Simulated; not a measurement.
# KNiF3 (Pm-3m): reference runs, part 2 of 3

Earlier steps stand in the parts before.

**3. Single point, PBE, collinear spin, ferromagnetic start (atoms moved at random, drawn with an rms of 0.05 Å)**

Input file input.yaml:

```yaml
crystal:
  lattice:
    - [4.0, 0.0, 0.0]
    - [0.0, 4.0, 0.0]
    - [0.0, 0.0, 4.0]
  atoms:
    - { symbol: Ni, position: [0.503377, 0.494932, 0.501524], spin: 1.0 }
    - { symbol: K, position: [-0.012531, 0.002362, 0.007961] }
    - { symbol: F, position: [0.506558, -0.011664, 0.495466] }
    - { symbol: F, position: [0.000205, 0.49637, 0.496625] }
    - { symbol: F, position: [0.514314, 0.502589, -0.001216] }
hamiltonian:
  xc: pbe
  pseudopotentials: { kind: paw }
magnetization:
  spin_polarized: true
kpoints:
  mp_grid: { grid: [7, 7, 7] }
scf:
  occupations: { method: fermi_dirac, width: 0.05 }
output:
  forces: true
  stress: true
  eigenvalues: true
  write_density: true
  write_potential: true
  elf: true
  volumetric_format: npy
```

Potentials or basis: built-in PAW.

On the command line:

```bash
$ dft run input.yaml --threads 2 --pin off --max-ram 5120MiB --backend cpu --events-out ev --progress --plain --runs-dir out
```

The program printed:

```text
Warning: RAYON_NUM_THREADS=2 ignored (pool sized by the plan → 2); use --threads N
Engine: dft, x86_64-unknown-linux-gnu
Pseudopotentials: kind: paw
Pseudopotential: Ni, paw, valence charge 18, recommended cutoff 420 eV (normal), Ni.paw
Pseudopotential: K, paw, valence charge 9, recommended cutoff 420 eV (normal), K.paw
Pseudopotential: F, paw, valence charge 7, recommended cutoff 420 eV (normal), F.paw
Functional definition: PBE
  parameter kappa = 0.804
  parameter beta = 0.06672455060314922
  exchange = pbe_x(kappa = kappa, mu = beta*pi^2/3)
  correlation = pbe_c(beta = beta)
Crystal: 5 atoms, lattice volume = 64.000 Å³
Basis set: ecut = 420 eV, 1237 PW (Γ), exchange–correlation on 54×54×54 points (8 copies of the dense FFT grid, shifted against one another)
Bands: 30, of which v1, the nominal top of the filled ones, is band 24 counted from 1 (23 counted from 0)
Symmetry: 1 space group operations
Space group: P1 (ITA 1), of the structure as read, at distance tolerance 4.0e-5 Å
Magnetic group: BNS 1.1 (UNI 1), of the structure as read, at distance tolerance 4.0e-5 Å
k-points: 172 of 343 (time reversal used)
Non-local potential: Ni, projectors of the file, l = 0: 3, l = 1: 2, l = 2: 3, l = 3: 1
Non-local potential: K, projectors of the file, l = 0: 3, l = 1: 2, l = 2: 2
Non-local potential: F, projectors of the file, l = 0: 2, l = 1: 2, l = 2: 1
PAW form: soft (Blöchl's): semilocal exchange-correlation on the pseudo side does not see the compensation charge
PAW one-centre angular grid: Ni, 590 points (default); XC on 64 Gauss nodes
PAW one-centre angular grid: K, 110 points (default); XC on 64 Gauss nodes
PAW one-centre angular grid: F, 110 points (default); XC on 64 Gauss nodes
Initial density: superposition of atomic densities (chi_scale 0.1, normalization cell, long waves kept (reshape's long-wave potential 0.00 eV rms))
Starting moments: Σ|m| = 1 μB on 1 of 5 sites
Initial wavefunctions: pseudopotential atomic-orbital guess
Functional: x = pbe(κ = 0.804, μ = 0.2195149727645171), c = pbe(β = 0.06672455060314922)
SCF iter   1: F=—  HF=-9812.808517 eV  |F-HF|=—  |Δ(HF+E_count)|=         —  Δρ=2.41e-1 (↑1.52e-1 ↓2.41e-1)  dr2=7.18e1  dr2_m=1.81e0  M=0.057 μB ∫|m|=0.059 μB  β_m=0.30  ethr=3.10e-3  ⟨swp⟩=6.8  Hψ=46231  notcnv=0
Mixer restart at iter 1: flushing history
preconditioner: auto → Kerker (q_TF=auto, 2.601 Å⁻¹)  [metal: Δε(μ)=0.042 eV  Ē_g=13.635 eV  σ=0.050 eV  W_gap=0.21  n_scr=18 (ndim 8)  ℏωp=28.6 eV  f_vac=0.016  D(μ)=3.04/eV (n_scr^D=26)]
spin=Collinear: Kerker preconditioning applied to the charge; magnetization (m = ρ↑ − ρ↓) channel mixes plain (no charge-response kernel on spin).
[... 26 lines left out ...]
Magnetization: 1.9999 μB (25.0000 up, 23.0000 down)
Absolute magnetization: 2.0315 μB (∫|ρ↑−ρ↓|, with the PAW one-centre terms)
Spin contamination: 0.0015 ħ² per cell (⟨S²⟩ above its minimum at these occupations)
Per-site moments (μB) at R_I (Å): [(1.6758722662007917, 0.8141948788471175), (-0.0007243827652432543, 1.1301394850906217), (0.0812231374378549, 0.8141948788471175), (0.08132167565231621, 0.8198094857434577), (0.08159785959493898, 0.8207746758891903)]
Free energy (F): -9805.035343 eV
Harris-Foulkes:  -9805.035343 eV  (|F-HF|=1.03e-8)
Internal energy: -9805.035303 eV  (E = F + TS)
E sigma→0 (E₀):  -9805.035323 eV
Entropy (-TS):   -0.000041 eV (-0.008 meV/atom)
Fermi energy:    6.945222 eV
--- Per-component energies (eV) ---
  E_band       = -623.615831
  E_kinetic    = 1150.180870
  E_local      = -7161.463223  (includes V_loc(G=0)·N_el)
  E_nonlocal   = 878.193761
  E_hartree    = 2922.590759
  E_xc         = -457.304104
  E_vxc        = -578.262914  (∫ρ·V_xc dr)
  E_paw        = -3017.120364  (= ΣΔE_a)
  E_vpaw       = -757.451113  (= ΣTr[D̂ρ^β])
  E_aug_tail   = 0.006805  (compensation charges beyond the density's cutoff)
  E_ewald      = -4120.119807
  E_smearing   = -0.000041  (= −TS)
  E_closure    = -0.000000  (closes the sum)
  Σ components = -9805.035343   (vs F -9805.035343, Δ=0.00e0)
--- Forces (eV/Å), atoms counted from 1 ---
  atom   1  Ni    -0.15890887    -0.17375946    -0.06013755
  atom   2  K      0.17033261    -0.05164307    -0.08340362
  atom   3  F     -0.09070621     0.35564510     0.04817222
  atom   4  F      0.21824970    -0.04560158     0.03945700
  atom   5  F     -0.13898336    -0.08461821     0.05590740
  max |Σ_I F_I| component: 2.28e-5 eV/Å
--- Stress (GPa, compression-positive) ---
        5.208391      -0.018194      -0.052997
       -0.018194       5.286967       0.022856
       -0.052995       0.022857       5.181028
  P = ⅓ Tr σ = 5.2255 GPa (52.255 kbar)
--- Band table (eV; the first three rows and the last of 344) ---
  k-point 0 ↑: bands = ["-97.6903", "-58.0725", "-58.0720", "-58.0712", "-21.6935", "-16.5324", "-15.9157", "-15.9120", "-5.1856", "-5.1843", "-5.1821", "1.0374", "1.0432", "1.0443", "3.0743", "3.0819", "3.0840", "3.2799", "3.2854", "3.2904", "4.0335", "4.0422", "4.6124", "4.6131", "4.6171", "10.3214", "14.0806", "14.0936", "16.1043", "16.5050"]
  k-point 1 ↑: bands = ["-97.6903", "-58.0725", "-58.0720", "-58.0712", "-21.6882", "-16.5086", "-15.9327", "-15.9128", "-5.1830", "-5.1750", "-5.1726", "0.8115", "1.0585", "1.0623", "2.9166", "2.9439", "2.9635", "3.0547", "3.2191", "3.2286", "4.0338", "4.4549", "4.6141", "4.7794", "4.7906", "10.6977", "14.2576", "14.2822", "16.2051", "16.5214"]
  k-point 2 ↑: bands = ["-97.6903", "-58.0726", "-58.0721", "-58.0713", "-21.6762", "-16.4498", "-15.9804", "-15.9097", "-5.1786", "-5.1526", "-5.1510", "0.3570", "1.1060", "1.1105", "2.5343", "2.6401", "2.6632", "2.9649", "3.1517", "3.1605", "4.0340", "4.6186", "4.9706", "5.0747", "5.0991", "11.6839", "14.5531", "14.6611", "16.4639", "16.5716"]
  k-point 171 ↓: bands = ["-95.4698", "-55.9064", "-55.9061", "-55.9059", "-21.6598", "-16.1797", "-15.8741", "-15.7674", "-5.2076", "-5.1768", "-5.1269", "0.5039", "1.4173", "1.4473", "1.9563", "2.2845", "2.7880", "3.0753", "3.2296", "3.2868", "5.8429", "6.2087", "6.2218", "7.6670", "8.3949", "13.4996", "14.6579", "15.3580", "16.2404", "16.7514"]
```

rho_z.tsv:

```text
# z_ang	rho[e/angstrom^3]	rho_spin[e/angstrom^3]
# format = dft-planar-average/11
# lattice	4.000000000	0.000000000	0.000000000
# lattice	0.000000000	4.000000000	0.000000000
# lattice	0.000000000	0.000000000	4.000000000
# sites	5
# site	28	2.013508000	1.979728000	2.006096000
# site	19	-0.050124000	0.009448000	0.031844000
# site	9	2.026232000	-0.046656000	1.981864000
# site	9	0.000820000	1.985480000	1.986500000
# site	9	2.057256000	2.010356000	-0.004864000
0.000000	1.003859e0	2.139323e-3
0.148148	9.268518e-1	4.658649e-3
0.296296	7.372436e-1	5.743105e-3
0.444444	5.210697e-1	3.356241e-3
0.592593	3.415513e-1	1.113489e-3
0.740741	2.199124e-1	4.037853e-4
[... 19 lines left out ...]
3.703704	7.167956e-1	5.921248e-3
3.851852	9.189378e-1	4.567298e-3
```

v_z.tsv:

```text
# z_ang	v_es[eV]	v_tot_up[eV]	v_tot_dn[eV]
# format = dft-planar-average/11
# xc	pbe
# density_cutoff_ev	1680
# datasets	Ni=:simpson_from_first_knot:soft	K=:simpson_from_first_knot:soft	F=:simpson_from_first_knot:soft
# lattice	4.000000000	0.000000000	0.000000000
# lattice	0.000000000	4.000000000	0.000000000
# lattice	0.000000000	0.000000000	4.000000000
# sites	5
# site	28	2.013508000	1.979728000	2.006096000
# site	19	-0.050124000	0.009448000	0.031844000
# site	9	2.026232000	-0.046656000	1.981864000
# site	9	0.000820000	1.985480000	1.986500000
# site	9	2.057256000	2.010356000	-0.004864000
0.000000	3.672080e-1	-1.090159e1	-1.091396e1
0.148148	6.849612e-1	-1.041522e1	-1.040887e1
0.296296	1.890375e0	-8.681384e0	-8.679104e0
0.444444	3.758747e0	-5.987050e0	-5.966344e0
0.592593	5.986332e0	-2.831881e0	-2.834815e0
0.740741	7.718702e0	-2.605316e-1	-2.615997e-1
[... 19 lines left out ...]
3.703704	2.205571e0	-8.216916e0	-8.213896e0
3.851852	8.499699e-1	-1.017297e1	-1.016649e1
```

Run time: 2 min. Hardware: 2 threads of Intel Xeon at 2.70GHz, shared host; peak memory 0.81 GiB.

Results:

```yaml
Free_energy: -9805.0353 eV
Pressure: 5.2 GPa
Largest_force: 0.370 eV/Å
Band_gap_on_the_k_mesh: 0.81 eV, indirect (least direct gap 1.12 eV)
Net_moment: 2.00 μB per cell
Absolute_moment: 2.03 μB per cell
Site_moments: Ni +1.68; K -0.00; F +0.08 μB
```

Forces on the atoms (eV/Å):
```
Ni  -0.159 -0.174 -0.060
K    0.170 -0.052 -0.083
F   -0.091  0.356  0.048
F    0.218 -0.046  0.039
F   -0.139 -0.085  0.056
```

Levels at points of the mesh, in eV from the valence-band top:
Spin up:
```tsv
k point	band 22	band 23	band 24	band 25	band 26	band 27	band 28	band 29
(0.00, 0.00, 0.00)	-2.47	-1.90	-1.90	-1.89	3.81	7.57	7.58	9.60
```
Spin down:
| k point | band 21 | band 22 | band 23 | band 24 | band 25 | band 26 |
| --- | --- | --- | --- | --- | --- | --- |
| (0.00, 0.00, 0.00) | -0.90 | -0.90 | -0.90 | 0.81 | 0.81 | 4.00 |

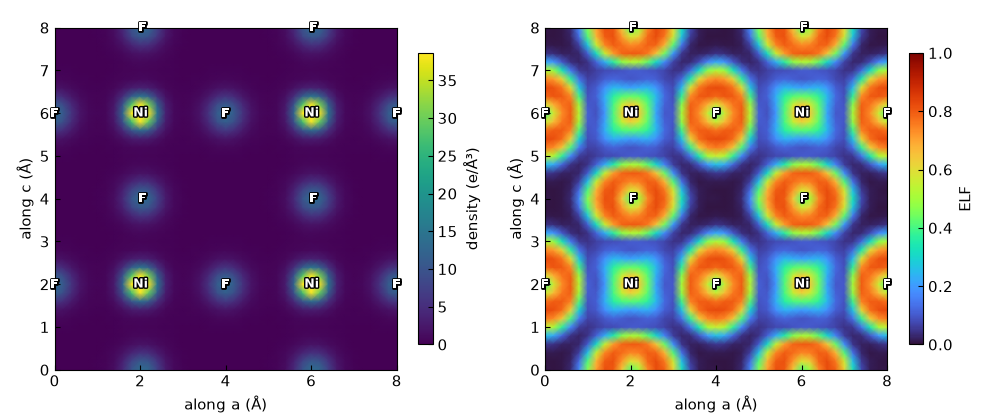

Density (left) and ELF (right) in the ac plane at y = 0.495 (fractional), which holds Ni and F. Only atoms in the plane are labelled; the density scale stops at 38.63 e/Å³. Both are smooth PAW fields of the valence electrons: close to the nuclei they are not physical.

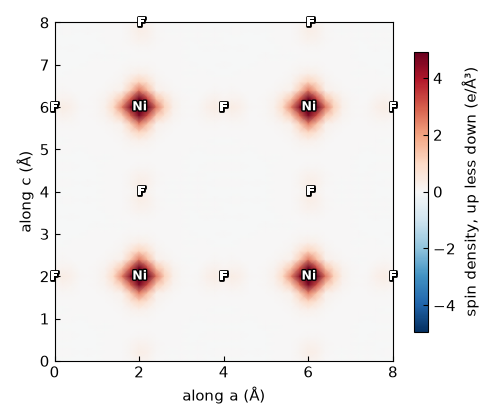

Spin density in the ac plane at y = 0.495 (fractional), which holds Ni and F.

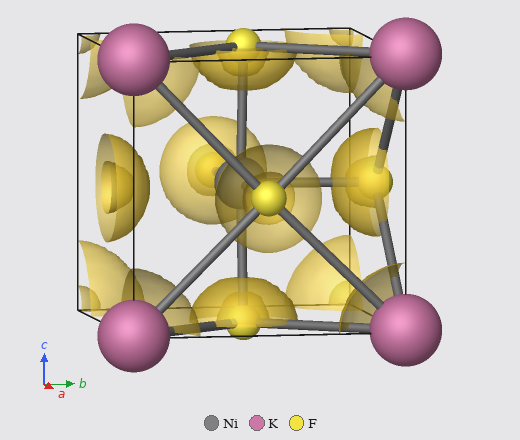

Surface of ELF = 0.76, just under the lower of the main maxima, in one cell; it is cut at the cell's faces.

Maxima of ELF: 0.83 in the shell around F, 0.6 Å from F; 0.82 beside F, off the lines to its neighbours, 0.6 Å from F.

Caveat: odd divisions of the mesh miss points on the zone boundary, where band edges often lie, so the gap on the mesh can be too wide; the pressure holds a Pulay correction of +0.6 GPa for the finite cutoff; a cell with one magnetic atom can't hold antiferromagnetic order, which such compounds often take. A k mesh can miss the band edges.

**4. Single point, PBE, collinear spin, ferromagnetic start, 12.03 Å³/atom (volume scaled by 0.94)**

Input file input.yaml:

```yaml
crystal:
  lattice:
    - [3.9183444349, 0.0, 0.0]
    - [0.0, 3.9183444349, 0.0]
    - [0.0, 0.0, 3.9183444349]
  atoms:
    - { symbol: Ni, position: [0.5, 0.5, 0.5], spin: 1.0 }
    - { symbol: K, position: [0.0, 0.0, 0.0] }
    - { symbol: F, position: [0.5, 0.0, 0.5] }
    - { symbol: F, position: [0.0, 0.5, 0.5] }
    - { symbol: F, position: [0.5, 0.5, 0.0] }
hamiltonian:
  xc: pbe
  pseudopotentials: { kind: paw }
magnetization:
  spin_polarized: true
kpoints:
  mp_grid: { grid: [7, 7, 7] }
scf:
  occupations: { method: fermi_dirac, width: 0.05 }
output:
  forces: true
  stress: true
  eigenvalues: true
```

On the command line:

```bash
$ dft run input.yaml --threads 2 --pin off --max-ram 5120MiB --backend cpu --events-out ev --progress --plain --runs-dir out
```

Wall time 28 s (2 threads of Intel Xeon at 2.70GHz, shared host); peak memory 0.5 GiB.

It converged, with:

* Free energy: -9804.8555 eV
* Pressure: 11.9 GPa
* Band gap on the k mesh: 0.67 eV, indirect (least direct gap 1.02 eV)
* Net moment: 2.00 μB per cell
* Absolute moment: 2.03 μB per cell
* Site moments: Ni +1.67; K -0.00; F +0.08 μB

Caveat: odd divisions of the mesh miss points on the zone boundary, where band edges often lie, so the gap on the mesh can be too wide; the pressure holds a Pulay correction of +0.6 GPa for the finite cutoff; a cell with one magnetic atom can't hold antiferromagnetic order, which such compounds often take.

(Part 2 of 3 ends here.)
